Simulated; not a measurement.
## Geometry relaxation, with input and output: BaTiO$_{3}$ (part 3 of 3)

BaTiO$_{3}$ (5 atoms in the cell); DFT PBE, scalar-relativistic, plane waves, PAW, no spin polarisation; cutoff 420 eV, 8×8×8 k-mesh, Gaussian smearing of 0.02 eV. The structure derives from an entry of the Crystallography Open Database. It belongs to a series of runs on one base structure; here: relaxed functional: PBE.

Geometry of the input (Å; fractional positions):
```
3.9841  0.0000  0.0000
0.0000  2.8371  2.8458
0.0000  -2.8371  2.8458
Ba 0.0000  0.0000  0.0000
Ti 0.5000  0.5079  0.5079
O  0.0000  0.4921  0.4921
O  0.5000  0.5025  0.9937
O  0.5000  0.9937  0.5025
```

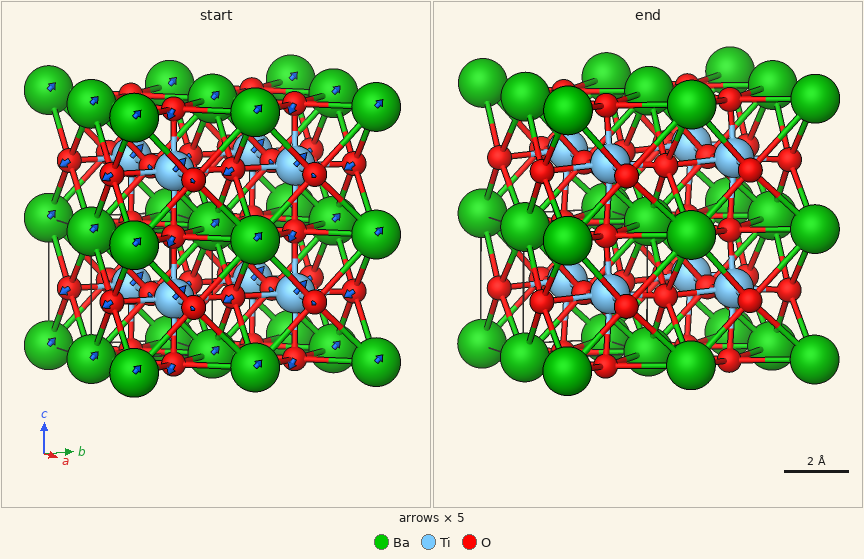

Before (left) and after (right) the relaxation, at one scale (ball-and-stick view of the cell of the calculation, repeated 2 × 2 × 2, seen slightly off an axis). The blue arrows give the displacements (without the part carried along by the change of the cell), magnified 5 times. After 10 geometry steps the energy has fallen by 61.7 meV per cell of the calculation. Largest force component: 0.2 eV/Å at the start, 0.00083 eV/Å at the end. Pressure: 1.92 GPa at the start and 0.01 GPa at the end. The line search rejected the trial step at point 5 (counted from 0) and went back. The atom that moves furthest relative to the cell is Ti2 (0.12 Å). Largest moves by element: Ti 0.12 Å, O 0.08 Å, Ba 0.07 Å. The volume changes by +4.1 %, with a 3.984 → 3.972 Å (−0.3 %), b = c 4.018 → 4.106 Å (+2.2 %), α 89.8° → 89.5°. Among the contacts that change: Ti2–O4 2.066 → 2.270 Å, Ba1–O3 2.891 → 3.058 Å, Ba1–O4 2.822 → 2.916 Å, Ti2–O3 1.994 → 2.000 Å. Among the angles that change: Ti2–O3–Ti2 174.8° → 166.4°, O3–Ti2–O3 174.8° → 166.4°, O4–Ti2–O5 91.1° → 98.3°. The space group stays Amm2 (No. 38). The energy change given includes the shifts at the re-selections in mid-walk, which come without any move. A last SCF at the same geometry on a re-selected plane-wave basis shifts the energy by −0.8 meV per cell of the calculation. (Atoms are counted from 1 in the order of the input.)

```
basis re-selected at this cell: Δ(F+E_penalty+E_count) = -7.931e-4 eV, ΔP = +0.010 GPa vs the last step (what re-selecting the basis moved, of the pressure what is left beyond the Pulay correction that the steps carried, after the strain that the cell walked since its last selection, with what the two solves' SCF thresholds leave and, on support functions, any second-order correction that the steps lacked; it is no measure of the basis error at this ecutwfc). This SCF's stress stands 2.18e-2 GPa from its target on what of the cell is left free (relax.cell.stress_tol is 5.00e-2 GPa) and its largest allowed force component is 8.29e-4 eV/Å (relax.f_tol is 1.00e-2 eV/Å): within both
SCF converged after 6 iterations
Free energy (F): -10159.630103 eV
Harris-Foulkes:  -10159.630103 eV  (|F-HF|=3.64e-12)
Internal energy: -10159.630103 eV  (E = F + TS)
E sigma→0 (E₀):  -10159.630103 eV
Fermi energy:    10.901968 eV
--- Per-component energies (eV) ---
  E_band       = -163.167452
  E_kinetic    = 968.670118
  E_local      = -2185.009644  (includes V_loc(G=0)·N_el)
  E_nonlocal   = 203.889951
  E_hartree    = 851.950461
  E_xc         = -490.845974
  E_vxc        = -545.248967  (∫ρ·V_xc dr)
  E_paw        = -6744.736399  (= ΣΔE_a)
  E_vpaw       = -309.377253  (= ΣTr[D̂ρ^β])
  E_aug_tail   = 0.007424  (compensation charges beyond the density's cutoff)
  E_ewald      = -2763.556040
  E_smearing   = -0.000000  (= −TS)
  E_closure    = 0.000000  (closes the sum)
  Σ components = -10159.630103   (vs F -10159.630103, Δ=0.00e0)
--- Forces (eV/Å), atoms counted from 1 ---
  atom   1  Ba     0.00000000     0.00000000     0.00018059
  atom   2  Ti     0.00000000     0.00000000    -0.00024470
  atom   3  O      0.00000000     0.00000000     0.00006378
  atom   4  O      0.00000000     0.00082927     0.00000355
  atom   5  O      0.00000000    -0.00082927     0.00000355
  max |Σ_I F_I| component: 6.76e-6 eV/Å
--- Stress (GPa, compression-positive) ---
       -0.003373      -0.000000       0.000000
       -0.000000       0.013451      -0.000000
        0.000000      -0.000000       0.021828
  P = ⅓ Tr σ = 0.0106 GPa (0.106 kbar)
--- Band table (eV; the first three rows and the last of 105) ---
  k-point 0: bands = ["-46.5802", "-22.8753", "-22.8727", "-22.7907", "-15.1120", "-7.0317", "-6.4116", "-6.3321", "-0.3028", "-0.3022", "-0.2380", "7.4407", "7.4548", "7.5169", "8.1761", "8.3053", "8.5751", "9.0251", "9.1040", "9.1925", "12.0970", "12.4223", "12.4477", "14.1510", "14.2055"]
  k-point 1: bands = ["-46.5801", "-22.8798", "-22.8735", "-22.7905", "-15.0993", "-7.0354", "-6.4089", "-6.3287", "-0.2860", "-0.2465", "-0.2195", "7.2025", "7.4146", "7.4828", "8.0334", "8.1985", "8.4924", "8.9252", "8.9701", "9.1535", "12.1836", "12.5305", "12.5364", "14.1668", "14.5277"]
  k-point 2: bands = ["-46.5799", "-22.8930", "-22.8731", "-22.7900", "-15.0683", "-7.0781", "-6.3715", "-6.3115", "-0.2453", "-0.1738", "-0.1131", "6.6551", "7.2987", "7.3674", "7.7861", "8.0049", "8.2729", "8.5246", "8.8444", "9.0586", "12.2708", "12.8614", "12.9067", "14.1642", "15.1251"]
  k-point 104: bands = ["-46.5781", "-22.9077", "-22.9049", "-22.8411", "-14.8958", "-6.2807", "-6.2542", "-6.0983", "-0.9931", "-0.8594", "-0.8367", "5.4860", "6.1964", "6.2233", "7.2582", "7.3188", "7.3724", "9.4324", "9.6711", "9.7069", "13.8852", "13.9389", "14.1092", "15.9882", "16.2161"]
--- Relaxed structure (11 steps of the walk, 10 accepted, 2 SCFs on fresh bases) ---
  F+E_penalty+E_count = -10159.63010332 eV   max|allowed force component| = 8.293e-4 eV/Å   (the final SCF, on the basis selected at the relaxed cell)
  cell:  # Å, volume = 66.9632 Å³
    - [3.9720454245564847, -4.181457699404096e-18, -4.7880088749975945e-18]
    - [-6.397610557607121e-18, 2.8906894397162293, 2.916020120631927]
    - [-4.424364575120556e-19, -2.8906894397162293, 2.916020120631927]
  atoms:
    - { symbol: Ba, position: [-9.19827903566078e-19, 0.011599044263814131, 0.011599044263814131] }
    - { symbol: Ti, position: [0.5, 0.5278177477248162, 0.5278177477248162] }
    - { symbol: O, position: [3.8696832737036934e-19, 0.4872203233338956, 0.4872203233338956] }
    - { symbol: O, position: [0.5, 0.4932074480658034, 0.97637543661167] }
    - { symbol: O, position: [0.5, 0.97637543661167, 0.4932074480658034] }
```

**Trajectory as extended XYZ (Å, eV, eV/Å), 13 frames, from step=1 to step=13**
```
5
Lattice="3.9841 0.0000 0.0000 0.0000 2.8371 2.8458 0.0000 -2.8371 2.8458" Properties=species:S:1:pos:R:3:forces:R:3 step=1 energy=-10159.56761 pressure_GPa=1.92
Ba    0.0000    0.0000    0.0000    0.0000   0.0000   0.0885
Ti    1.9921    0.0000    2.8908    0.0000   0.0000   0.2011
O     0.0000    0.0000    2.8008    0.0000   0.0000   0.0900
O     1.9921   -1.3936    4.2579    0.0000   0.0126  -0.1898
O     1.9921    1.3936    4.2579    0.0000  -0.0126  -0.1898
5
Lattice="4.0069 0.0000 0.0000 0.0000 2.8561 2.8474 0.0000 -2.8561 2.8474" Properties=species:S:1:pos:R:3:forces:R:3 step=2 energy=-10159.57158 pressure_GPa=-0.18
Ba    0.0000    0.0000    0.0397    0.0000   0.0000  -0.1951
Ti    2.0034    0.0000    2.8840    0.0000   0.0000   0.4239
O     0.0000    0.0000    2.8167    0.0000   0.0000  -0.0112
O     2.0034   -1.4104    4.2375    0.0000   0.0433  -0.1088
O     2.0034    1.4104    4.2375    0.0000  -0.0433  -0.1088
5
Lattice="4.0099 0.0000 0.0000 0.0000 2.8517 2.8509 0.0000 -2.8517 2.8509" Properties=species:S:1:pos:R:3:forces:R:3 step=3 energy=-10159.57681 pressure_GPa=-0.30
Ba    0.0000    0.0000    0.0187    0.0000   0.0000  -0.0182
Ti    2.0049    0.0000    2.9012    0.0000   0.0000   0.2937
O     0.0000    0.0000    2.8231    0.0000   0.0000   0.0238
O     2.0049   -1.4166    4.2450    0.0000   0.1607  -0.1497
O     2.0049    1.4166    4.2450    0.0000  -0.1607  -0.1497
5
Lattice="4.0121 0.0000 0.0000 0.0000 2.8474 2.8523 0.0000 -2.8474 2.8523" Properties=species:S:1:pos:R:3:forces:R:3 step=4 energy=-10159.58109 pressure_GPa=-0.07
Ba    0.0000    0.0000    0.0129    0.0000   0.0000   0.0346
Ti    2.0061    0.0000    2.9106    0.0000   0.0000   0.2888
O     0.0000    0.0000    2.8300    0.0000   0.0000  -0.0250
O     2.0061   -1.4126    4.2432    0.0000   0.1450  -0.1492
O     2.0061    1.4126    4.2432    0.0000  -0.1450  -0.1492
5
Lattice="3.9930 0.0000 0.0000 0.0000 2.8638 2.8689 0.0000 -2.8638 2.8689" Properties=species:S:1:pos:R:3:forces:R:3 step=5 energy=-10159.59303 pressure_GPa=-0.53
Ba    0.0000    0.0000    0.0239    0.0000   0.0000   0.0331
Ti    1.9965    0.0000    2.9534    0.0000   0.0000   0.3746
O     0.0000    0.0000    2.8315    0.0000   0.0000  -0.0166
O     1.9965   -1.4105    4.2570    0.0000   0.1709  -0.1955
O     1.9965    1.4105    4.2570    0.0000  -0.1709  -0.1955
5
Lattice="3.9369 0.0000 0.0000 0.0000 2.9166 2.9471 0.0000 -2.9166 2.9471" Properties=species:S:1:pos:R:3:forces:R:3 step=6 energy=-10159.29618 pressure_GPa=8.05 accepted=F
Ba    0.0000    0.0000    0.0628    0.0000   0.0000   0.4116
Ti    1.9685    0.0000    3.2371    0.0000   0.0000  -3.8133
O     0.0000    0.0000    2.8714    0.0000   0.0000  -0.1470
O     1.9685   -1.3677    4.2710    0.0000  -1.8743   1.7743
O     1.9685    1.3677    4.2710    0.0000   1.8743   1.7743
5
Lattice="3.9622 0.0000 0.0000 0.0000 2.8909 2.9151 0.0000 -2.8909 2.9151" Properties=species:S:1:pos:R:3:forces:R:3 step=7 energy=-10159.61599 pressure_GPa=0.70
Ba    0.0000    0.0000    0.0630    0.0000   0.0000   0.0672
Ti    1.9811    0.0000    3.0923    0.0000   0.0000  -0.2740
O     0.0000    0.0000    2.8331    0.0000   0.0000   0.0423
O     1.9811   -1.3944    4.2826    0.0000  -0.0647   0.0822
O     1.9811    1.3944    4.2826    0.0000   0.0647   0.0822
5
Lattice="3.9740 0.0000 0.0000 0.0000 2.8842 2.9111 0.0000 -2.8842 2.9111" Properties=species:S:1:pos:R:3:forces:R:3 step=8 energy=-10159.61925 pressure_GPa=-0.00
Ba    0.0000    0.0000    0.0653    0.0000   0.0000  -0.0050
Ti    1.9870    0.0000    3.0684    0.0000   0.0000   0.0176
O     0.0000    0.0000    2.8416    0.0000   0.0000  -0.0150
O     1.9870   -1.3966    4.2791    0.0000   0.0026   0.0012
O     1.9870    1.3966    4.2791    0.0000  -0.0026   0.0012
5
Lattice="3.9757 0.0000 0.0000 0.0000 2.8845 2.9082 0.0000 -2.8845 2.9082" Properties=species:S:1:pos:R:3:forces:R:3 step=9 energy=-10159.61942 pressure_GPa=0.03
Ba    0.0000    0.0000    0.0642    0.0000   0.0000   0.0017
Ti    1.9879    0.0000    3.0660    0.0000   0.0000  -0.0043
O     0.0000    0.0000    2.8367    0.0000   0.0000   0.0065
O     1.9879   -1.3969    4.2761    0.0000   0.0081  -0.0020
O     1.9879    1.3969    4.2761    0.0000  -0.0081  -0.0020
5
Lattice="3.9757 0.0000 0.0000 0.0000 2.8845 2.9082 0.0000 -2.8845 2.9082" Properties=species:S:1:pos:R:3:forces:R:3 step=10 energy=-10159.62984 pressure_GPa=0.30
Ba    0.0000    0.0000    0.0642    0.0000   0.0000   0.0017
Ti    1.9879    0.0000    3.0660    0.0000   0.0000  -0.0042
O     0.0000    0.0000    2.8367    0.0000   0.0000   0.0064
O     1.9879   -1.3969    4.2761    0.0000   0.0083  -0.0019
O     1.9879    1.3969    4.2761    0.0000  -0.0083  -0.0019
5
Lattice="3.9712 0.0000 0.0000 0.0000 2.8938 2.9158 0.0000 -2.8938 2.9158" Properties=species:S:1:pos:R:3:forces:R:3 step=11 energy=-10159.62907 pressure_GPa=-0.10
Ba    0.0000    0.0000    0.0676    0.0000   0.0000   0.0009
Ti    1.9856    0.0000    3.0780    0.0000   0.0000   0.0106
O     0.0000    0.0000    2.8404    0.0000   0.0000  -0.0003
O     1.9856   -1.3968    4.2855    0.0000  -0.0012  -0.0056
O     1.9856    1.3968    4.2855    0.0000   0.0012  -0.0056
5
Lattice="3.9720 0.0000 0.0000 0.0000 2.8907 2.9160 0.0000 -2.8907 2.9160" Properties=species:S:1:pos:R:3:forces:R:3 step=12 energy=-10159.62931 pressure_GPa=0.00
Ba    0.0000    0.0000    0.0676    0.0000   0.0000   0.0002
Ti    1.9860    0.0000    3.0783    0.0000   0.0000  -0.0002
O     0.0000    0.0000    2.8415    0.0000   0.0000   0.0001
O     1.9860   -1.3967    4.2853    0.0000   0.0008   0.0000
O     1.9860    1.3967    4.2853    0.0000  -0.0008   0.0000
5
Lattice="3.9720 0.0000 0.0000 0.0000 2.8907 2.9160 0.0000 -2.8907 2.9160" Properties=species:S:1:pos:R:3:forces:R:3 step=13 energy=-10159.63010 pressure_GPa=0.01
Ba    0.0000    0.0000    0.0676    0.0000   0.0000   0.0002
Ti    1.9860    0.0000    3.0783    0.0000   0.0000  -0.0002
O     0.0000    0.0000    2.8415    0.0000   0.0000   0.0001
O     1.9860   -1.3967    4.2853    0.0000   0.0008   0.0000
O     1.9860    1.3967    4.2853    0.0000  -0.0008   0.0000
```

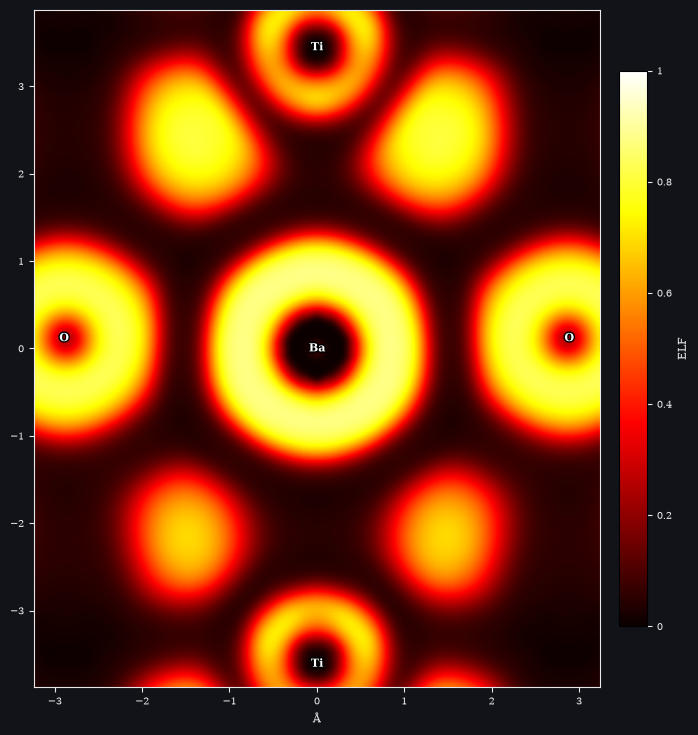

Electron localisation function on the (101) plane of the conventional cell. The section cuts through Ba, Ti and O sites. Ba–O (2.89 Å): the ELF is about 0.10 at the midpoint, as expected for a contact without a shared pair. The strong features right at Ba and Ti lie inside the PAW spheres (semicore, d or f shells) and say nothing about bonding. The fields are those of the smooth PAW valence density.

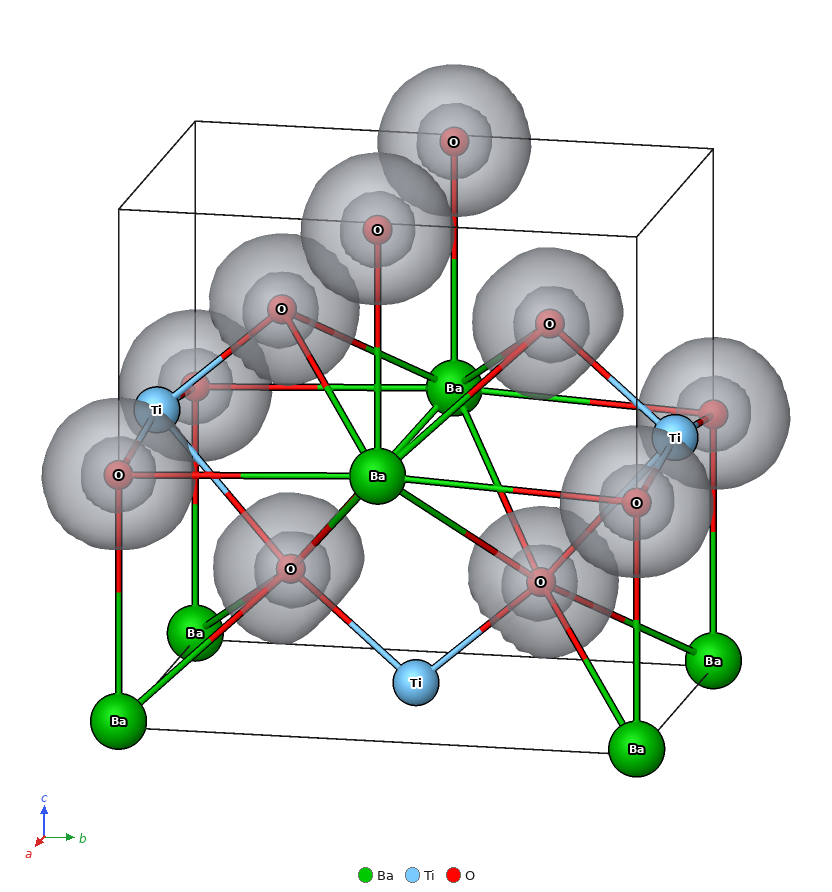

Isosurface of the electron localisation function at 0.75 (grey), seen slightly off an axis. Core shells and regions of very low density are left out. Sticks mark near contacts. The outline is the cell set on symmetry axes. Values along some short contacts: Ti–O (1.85 Å): the ELF is about 0.25 at the midpoint. Ba–O (2.77 Å): the ELF is about 0.15 at the midpoint (a contact without a shared pair).

**Summary**

```csv
quantity,value
outcome,converged
space group (tolerance 0.01 Å),Amm2 (38)
electrons treated,40
free energy,−10159.6301 eV
Fermi energy,10.902 eV
gap on the k-point mesh,2.39 eV
pressure,0.01 GPa
final volume,66.96 Å³
largest force (length of the vector) at the end,0.001 eV/Å
final cell,"a = 3.972 Å, b = 4.106 Å, c = 4.106 Å, α = 89.50°, β = 90.00°, γ = 90.00°"
wall time,8.7 min
peak memory,0.52 GiB
```

Hardware used: one thread of Intel Xeon at 2.5 GHz (Skylake/Cascade Lake). The host was shared with other jobs. The program was a development build.
